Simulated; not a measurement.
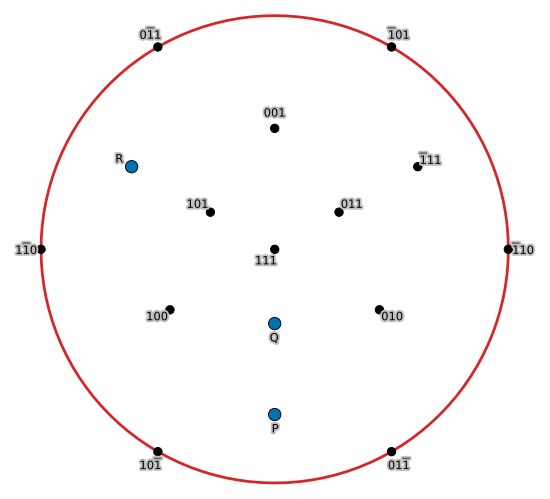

For Cu3Pd, a calculation's input that goes back to an entry of the Crystallography Open Database (an earlier step may have relaxed or displaced it): stereographic projection of plane normals (upper hemisphere) centred on (1 1 1). The drawing is computed from the coordinates (standard cell, symmetry found to 0.002 Å).

a = 3.719 Å, b = 3.719 Å, c = 3.719 Å, α = 90.00°, β = 90.00°, γ = 90.00°.

**Index the poles marked P, Q, R.**

P is (1 1 −1), 70.5° from the centre; Q is (1 1 0), 35.3° from the centre; R is (1 −1 1), 70.5° from the centre.

**Which zone does the coloured great circle trace?**

The zone [1 1 1]: its poles satisfy h + k + l = 0.

**What is the angle between the normals of (−1 1 0) and (1 −1 1), and what are their d_hkl = 1/|g|?**

144.7°; d = 2.630 Å and 2.147 Å.

Cost: the PBE single point behind this (4 atoms in its input) took 52 s of wall time on one thread of Arm Neoverse V2. The host was shared with other jobs. The program was a development build.
